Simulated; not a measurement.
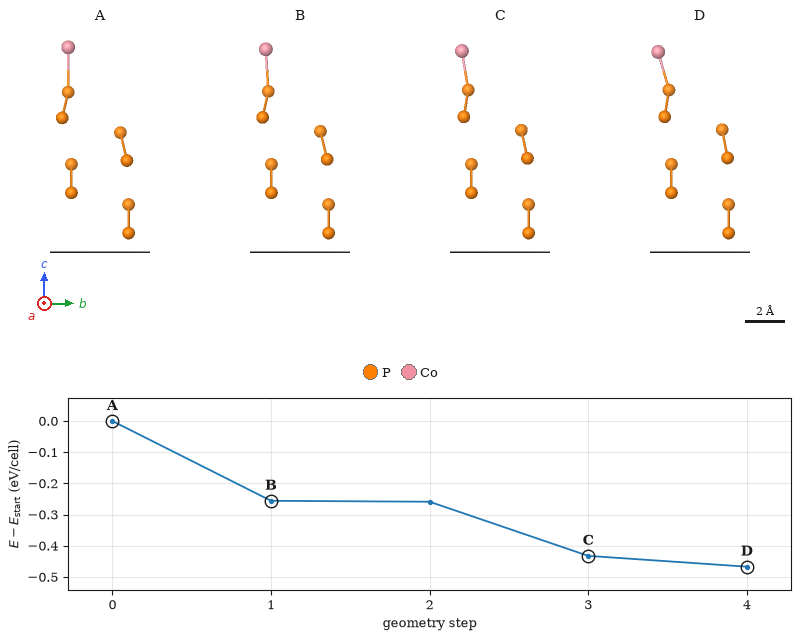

Frames of a constrained relaxation of a slab of composition CoP₈ (cut from the Cmce phase), marked on the history of the run. The picture is a ball-and-stick view of the 2 × 1 repeat of the cell, outlined in the plane, without the vacuum, seen along the a axis.

Case: Co put at a top P site. The slab is the (0 0 1) face of P with Co on it. 4 atoms are held fixed.

The calculation used DFT PBEsol, scalar-relativistic, plane waves, PAW. Set-up: plane-wave cutoff 420 eV; k-point mesh 9 × 6 × 1; occupations gaussian; smearing width 0.1 eV; collinear spin; dipole correction; atoms relaxed in a fixed cell; force threshold 0.03 eV/Å; at most 70 steps.

**Describe the path.**

The run was cut off at its time limit before the relaxation converged, so the last structure is only a point on the way. Over 4 geometry steps the energy falls by 0.467 eV per cell of the calculation. Largest force component left free by the constraints: 1.9 eV/Å at the start, 0.43 eV/Å at the end. The Co atom moves most: 0.58 Å at 65° to the normal (−c side). By element the largest moves are Co 0.58 Å, P 0.18 Å. The lattice vectors keep their values. Among the contacts that change: Co–P 2.340 → 2.062 Å, P–P 2.155 → 2.180 Å, P–P 2.261 → 2.243 Å, P–P 2.233 → 2.237 Å. Among the angles between lasting bonds that change: P–P–P 110.4° → 106.9°, P–P–P 93.3° → 95.6°, P–P–Co 128.4° → 126.3°. From step 0 to 1: the Co atom moves most (0.16 Å), energy −0.256 eV per cell of the calculation. From step 1 to 3: the Co atom moves most (0.22 Å), energy −0.177 eV per cell of the calculation. From step 3 to 4: the Co atom moves most (0.20 Å), energy −34.6 meV per cell of the calculation.

```json
{"step": "0", "E − E(0), meV/atom": "0.00", "largest force component, eV/Å": "1.8848"}
{"step": "1", "E − E(0), meV/atom": "-28.41", "largest force component, eV/Å": "1.5373"}
{"step": "2", "E − E(0), meV/atom": "-28.75", "largest force component, eV/Å": "2.5023"}
{"step": "3", "E − E(0), meV/atom": "-48.03", "largest force component, eV/Å": "0.3702"}
{"step": "4", "E − E(0), meV/atom": "-51.88", "largest force component, eV/Å": "0.4329"}
```

Limits of the set-up: the periodic images lie only 3.3 Å apart, so the values are limited by the cell's size.

The PBEsol relaxation behind this (9 atoms in its input) was stopped at its time limit after 8.1 min of wall time on one thread of Intel Xeon 6975P-C (Granite Rapids), with a peak memory of 1.1 GiB. Command: `dft run input.yaml --threads 1 --pin off --max-ram 2560MiB --backend cpu --events-out ev --progress --plain --runs-dir out`. The host was shared, so the time is rough. The program was a development build.
